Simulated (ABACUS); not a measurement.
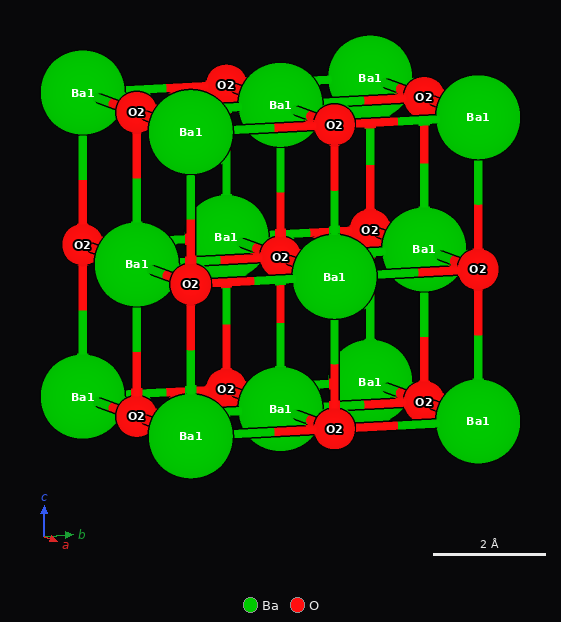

Figure 1. The structure (ball-and-stick view of the cell 4 times as large as that of the calculation, set on its symmetry axes, seen slightly off an axis; atoms are numbered from 1 in the order of the input). Near neighbours in the crystal (not all of them lie inside the picture): Ba has 6 O at 2.75 Å; O has 6 Ba at 2.75 Å.

# Electronic-structure run of BaO (part 1 of 2)

System: BaO (2 atoms in the cell).
Method: Kohn-Sham DFT of a periodic cell, AM05, PseudoDojo NC SR 0.4.1 PBEsol standard, no spin polarisation (ABACUS 3.10.1).

The structure derives from an entry of the Crystallography Open Database.

## The program's output
```
ABACUS v3.10.1

               Atomic-orbital Based Ab-initio Computation at UStc

 ------------------------------------------------------------------------------------

 READING GENERAL INFORMATION
                           global_out_dir = OUT.BaO/
                           global_in_card = INPUT
                               pseudo_dir = ./
                              orbital_dir =
                                    DSIZE = 4
                                    GSIZE = 1

 READING UNITCELL INFORMATION
                                    ntype = 2
                  lattice constant (Bohr) = 1.88973
              lattice constant (Angstrom) = 1

 READING ATOM TYPE 1
                               atom label = Ba
                      L=0, number of zeta = 1
                      L=1, number of zeta = 1
                      L=2, number of zeta = 1
             number of atom for this type = 1

 READING ATOM TYPE 2
                               atom label = O
                      L=0, number of zeta = 1
                      L=1, number of zeta = 1
                      L=2, number of zeta = 1
             number of atom for this type = 1

                        TOTAL ATOM NUMBER = 2
CARTESIAN COORDINATES ( UNIT =       1.889726124600 Bohr ).
    atom                   x                   y                   z     mag                  vx                  vy                  vz
tauc_Ba1            0.0000000000        0.0000000000        0.0000000000  0.0000        0.0000000000        0.0000000000        0.0000000000
tauc_O1            2.7500000000        2.7500000000        2.7500000000  0.0000        0.0000000000        0.0000000000        0.0000000000

                          Volume (Bohr^3) = 280.689
                             Volume (A^3) = 41.5937

 Lattice vectors: (Cartesian coordinate: in unit of a_0)
                   +0               +2.75               +2.75
                +2.75                  +0               +2.75
                +2.75               +2.75                  +0
 Reciprocal vectors: (Cartesian coordinate: in unit of 2 pi/a_0)
            -0.181818           +0.181818           +0.181818
            +0.181818           -0.181818           +0.181818
            +0.181818           +0.181818           -0.181818
 The esolver type has been set to : ksdft_pw

                PAO radial cut off (Bohr) = 10

 Read in pseudopotential file is Ba.upf
                     pseudopotential type = NC
          exchange-correlation functional = PBESOL
                 nonlocal core correction = 1
                        valence electrons = 10
                                     lmax = 2
                           number of zeta = 3
                     number of projectors = 6
                           L of projector = 0
                           L of projector = 0
                           L of projector = 1
                           L of projector = 1
                           L of projector = 2
                           L of projector = 2
 XC functional updated to : GGA_X_AM05+GGA_C_AM05
          exchange-correlation functional = GGA_X_AM05+GGA_C_AM05
                PAO radial cut off (Bohr) = 10

 Read in pseudopotential file is O.upf
                     pseudopotential type = NC
          exchange-correlation functional = PBESOL
                 nonlocal core correction = 1
                        valence electrons = 6
                                     lmax = 2
                           number of zeta = 2
                     number of projectors = 5
                           L of projector = 0
                           L of projector = 0
                           L of projector = 1
                           L of projector = 1
                           L of projector = 2
 XC functional updated to : GGA_X_AM05+GGA_C_AM05
          exchange-correlation functional = GGA_X_AM05+GGA_C_AM05
     initial pseudo atomic orbital number = 9

 SETUP THE ELECTRONS NUMBER
            electron number of element Ba = 10
      total electron number of element Ba = 10
             electron number of element O = 6
       total electron number of element O = 6
            AUTOSET number of electrons:  = 16
                           occupied bands = 8
                                   NBANDS = 18
                                   NLOCAL = 18

%%%%%%%%%%%%%%%%%%%%%%%%%%%%%%%%%%%%%%%%%%%%%%%%%%%%%%%%%%%%%%%%%%%%%%%%%%%%%%%%%%%%%%%%%%%%%%%%%%%%%%%%%%
 Warning: the number of valence electrons in pseudopotential > 2 for Ba: [Xe] 6s2
 Pseudopotentials with additional electrons can yield (more) accurate outcomes, but may be less efficient.
 If you're confident that your chosen pseudopotential is appropriate, you can safely ignore this warning.
%%%%%%%%%%%%%%%%%%%%%%%%%%%%%%%%%%%%%%%%%%%%%%%%%%%%%%%%%%%%%%%%%%%%%%%%%%%%%%%%%%%%%%%%%%%%%%%%%%%%%%%%%%

 SETUP THE PLANE WAVE BASIS
 energy cutoff for charge/potential (unit:Ry) = 336
            fft grid for charge/potential = [ 45, 45, 45 ]
                        fft grid division = [ 1, 1, 1 ]
        big fft grid for charge/potential = [ 45, 45, 45 ]
                                     nbxx = 91125
                                     nrxx = 91125

 SETUP PLANE WAVES FOR CHARGE/POTENTIAL
                    number of plane waves = 29123
                         number of sticks = 1261

 PARALLEL PW FOR CHARGE/POTENTIAL
     PROC   COLUMNS(POT)             PW
        1           1261          29123
 --------------- sum -------------------
        1           1261          29123
                            number of |g| = 309
                                  max |g| = 30.281
                                  min |g| = 0

----------- Double Check Mixing Parameters Begin ------------
mixing_type: broyden
mixing_beta: 0.7
mixing_gg0: 1
mixing_gg0_min: 0.1
mixing_ndim: 8
----------- Double Check Mixing Parameters End ------------

 LATTICE VECTORS: (CARTESIAN COORDINATE: IN UNIT OF A0)
                   +0               +2.75               +2.75
                +2.75                  +0               +2.75
                +2.75               +2.75                  +0
                       right hand lattice = 1
                                   NORM_A = 3.88909
                                   NORM_B = 3.88909
                                   NORM_C = 3.88909
                           ALPHA (DEGREE) = 60
                           BETA  (DEGREE) = 60
                           GAMMA (DEGREE) = 60

 The lattice vectors have been changed (STRU_SIMPLE.cif)

(for optimal symmetric configuration:)
                             BRAVAIS TYPE = 3
                     BRAVAIS LATTICE NAME = 03. Cubic F (face-centered)
                                    ibrav = 3
                                    IBRAV = 3
                                  BRAVAIS = FACE CENTERED CUBIC
                       LATTICE CONSTANT A = 5.5
Original cell was already a primitive cell.
                        ROTATION MATRICES = 48
              PURE POINT GROUP OPERATIONS = 48
                   SPACE GROUP OPERATIONS = 48
                              POINT GROUP = O_h
               POINT GROUP IN SPACE GROUP = O_h

 SETUP K-POINTS
                                    nspin = 1
                   Input type of k points = Monkhorst-Pack(Gamma)
                                   nkstot = 216
                       right hand lattice = 1
(for reciprocal lattice: )
                             BRAVAIS TYPE = 2
                     BRAVAIS LATTICE NAME = 02. Cubic I (body-centered)
                                    ibrav = 2
                       right hand lattice = 1
(for k-lattice: )
                             BRAVAIS TYPE = 2
                     BRAVAIS LATTICE NAME = 02. Cubic I (body-centered)
                                    ibrav = 2
                       right hand lattice = 1
                        ROTATION MATRICES = 48
                               nkstot_ibz = 16
K-POINTS REDUCTION ACCORDING TO SYMMETRY
     IBZ    DIRECT_X    DIRECT_Y    DIRECT_Z  WEIGHT  ibz2bz
       1  0.00000000  0.00000000  0.00000000  0.0046       0
       2  0.16666667  0.16666667  0.16666667  0.0370       1
       3  0.33333333  0.33333333  0.33333333  0.0370       2
       4  0.50000000  0.50000000  0.50000000  0.0185       3
       5  0.16666667  0.16666667  0.00000000  0.0278       7
       6  0.33333333  0.33333333  0.16666667  0.1111       8
       7  0.50000000  0.50000000  0.33333333  0.1111       9
       8  0.50000000  0.33333333  0.33333333  0.1111      10
       9  0.33333333  0.16666667  0.16666667  0.0556      11
      10  0.33333333  0.33333333  0.00000000  0.0278      14
      11  0.50000000  0.50000000  0.16666667  0.1111      15
      12 -0.33333333  0.33333333  0.33333333  0.0556      16
      13  0.50000000  0.50000000  0.00000000  0.0139      21
      14  0.50000000  0.33333333  0.16666667  0.1111      51
      15  0.50000000  0.33333333 -0.33333333  0.1111      52
      16  0.50000000  0.33333333 -0.16666667  0.0556      58

                               nkstot now = 16
[... K-POINTS DIRECT COORDINATES: 16 rows ...]

           k-point number in this process = 4
       minimum distributed K point number = 4
[... stars of the k points ...]

[... K-POINTS CARTESIAN COORDINATES: 4 rows ...]

[... K-POINTS DIRECT COORDINATES: 4 rows ...]

 SETUP PLANE WAVES FOR WAVE FUNCTIONS
     energy cutoff for wavefunc (unit:Ry) = 84
              fft grid for wave functions = [ 45, 45, 45 ]
                    number of plane waves = 4285
                         number of sticks = 349

 PARALLEL PW FOR WAVE FUNCTIONS
     PROC   COLUMNS(POT)             PW
        1            349           4285
 --------------- sum -------------------
        1            349           4285

 SETUP NONLOCAL PSEUDOPOTENTIALS IN PLANE WAVE BASIS
 Ba non-local projectors:
 projector 1 L=0
 projector 2 L=0
 projector 3 L=1
 projector 4 L=1
 projector 5 L=2
 projector 6 L=2
 O non-local projectors:
 projector 1 L=0
 projector 2 L=0
 projector 3 L=1
 projector 4 L=1
 projector 5 L=2
      TOTAL NUMBER OF NONLOCAL PROJECTORS = 31

 Init Non-Local PseudoPotential table :
 Init Non-Local-Pseudopotential done.

                                     npwx = 3695

 Make real space PAO into reciprocal space.
       max mesh points in Pseudopotential = 1001
     dq(describe PAO in reciprocal space) = 0.01
                                    max q = 1104

 number of pseudo atomic orbitals for Ba is 3
WARNING: norm of atomic wavefunction # 3 of atomic type Ba is 0.996178, renormalized

 number of pseudo atomic orbitals for O is 2

 -------------------------------------------
 SELF-CONSISTENT
 -------------------------------------------
                                 init_chg = atomic

 PW ALGORITHM --------------- ION=   1  ELEC=   1--------------------------------

 Density error is 0.682934689801
                          Error Threshold = 0.01
----------------------------------------------------------
     Energy           Rydberg                 eV
----------------------------------------------------------
 E_KohnSham     -88.9581756320       -1210.3380722798
 E_Harris       -85.4863719280       -1163.1017595680
 E_Fermi        0.5669396786         7.7136100518
----------------------------------------------------------

 PW ALGORITHM --------------- ION=   1  ELEC=   2--------------------------------

 Density error is 1.73630164508
                          Error Threshold = 0.00426834181125
----------------------------------------------------------
     Energy           Rydberg                 eV
----------------------------------------------------------
 E_KohnSham     -88.9337318448       -1210.0054974930
 E_Harris       -95.4766577750       -1299.0265717353
 E_Fermi        0.8303394441         11.2973477138
----------------------------------------------------------

 PW ALGORITHM --------------- ION=   1  ELEC=   3--------------------------------

 Density error is 0.0400737759033
                          Error Threshold = 0.00426834181125
----------------------------------------------------------
     Energy           Rydberg                 eV
----------------------------------------------------------
 E_KohnSham     -89.2530764042       -1214.3504031261
 E_Harris       -88.3996881622       -1202.7394604295
 E_Fermi        0.6938484532         9.4402925120
----------------------------------------------------------
```

Command: `OMP_NUM_THREADS=1 mpirun -np 4 abacus > log`.
